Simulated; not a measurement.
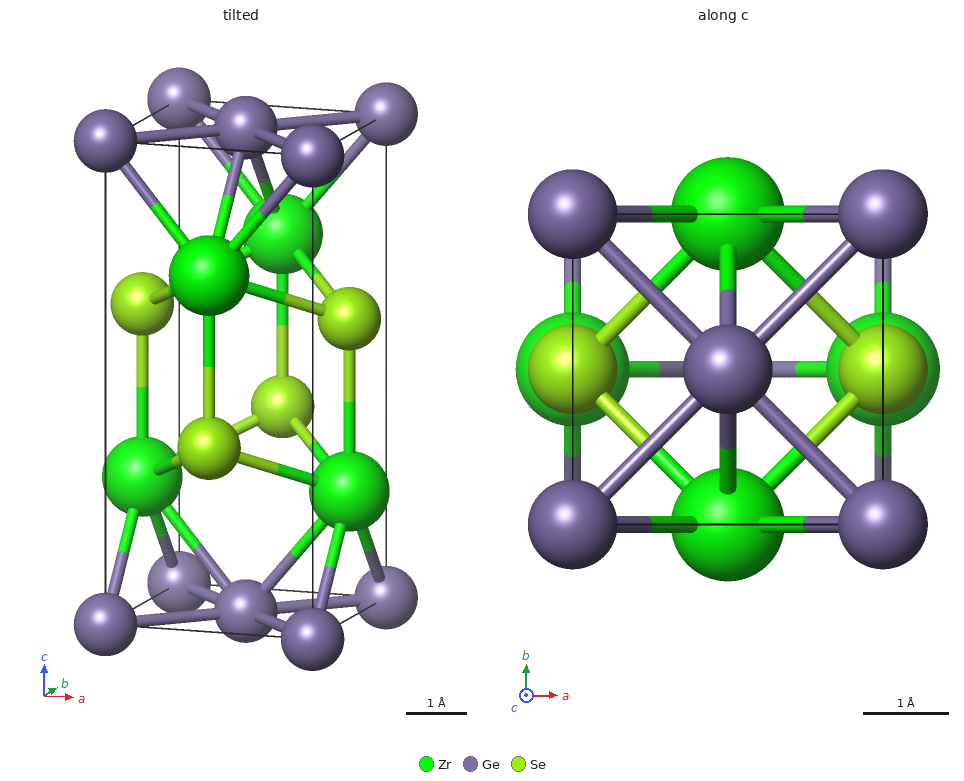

Shown here is a ball-and-stick view of the crystal, taken slightly off an axis and along the c axis. Thin lines show the conventional unit cell, with boundary atoms drawn in all their periodic places. Cell: a = 3.68 Å, b = 3.68 Å, c = 8.27 Å, α = 90.00°, β = 90.00°, γ = 90.00°.

The structure comes from a structure as deposited in the Crystallography Open Database. Earlier steps of the study may have refined or changed the cell and positions. It was run through an electronic-structure code as a DFT input.

Describe the crystal.

The formula is ZrGeSe. It takes space group P4/nmm (No. 129) on a primitive tetragonal lattice. Among the common structure types it is PbFCl type. Atoms per cell: 6 (2 Zr, 2 Ge, 2 Se). Zr is coordinated by five Se and four Ge (about 2.8 to 3.0 Å to Se, 2.8 Å to Ge). The Ge atoms are each bonded to four Zr and four Ge (about 2.8 Å to Zr, 2.6 Å to Ge). Se is coordinated by five Zr at about 2.8 to 3.0 Å. Some metal-metal contacts may not be counted. The bonds build a three-dimensional framework.

Setup: DFT PBEsol, scalar-relativistic, plane waves, PAW; E_cut = 420 eV, k-point mesh 10×10×6, Gaussian smearing of 0.1 eV, no spin polarisation.

Is the electronic structure metallic or gapped?

No gap: in this calculation bands cross the Fermi level.

Give the Bader charge of each element.

Zr +1.56 e; Ge -0.55 e; Se -1.01 e.

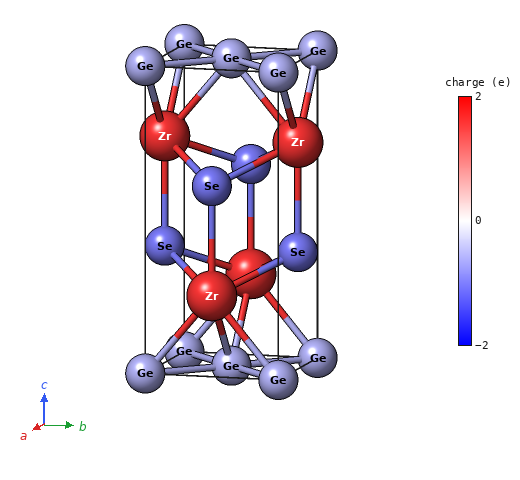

The atoms coloured by those charges. The run's cell of 6 atoms is drawn.

Do the forces and the stress vanish for this geometry?

Yes. All forces vanish to within 0.01 eV/Å. The pressure is 0.0 GPa, close to zero.

Time and hardware: a run of the PBEsol single point behind this (6 atoms in its input) needed 69 s of wall time on 2 threads of Arm Neoverse V2, with a peak memory of 0.92 GiB. Command: `dft run input.yaml --threads 2 --pin off --max-ram 5120MiB --backend cpu --events-out ev --progress --plain --runs-dir out`. The host was shared, so the time is rough. The program was a development build.
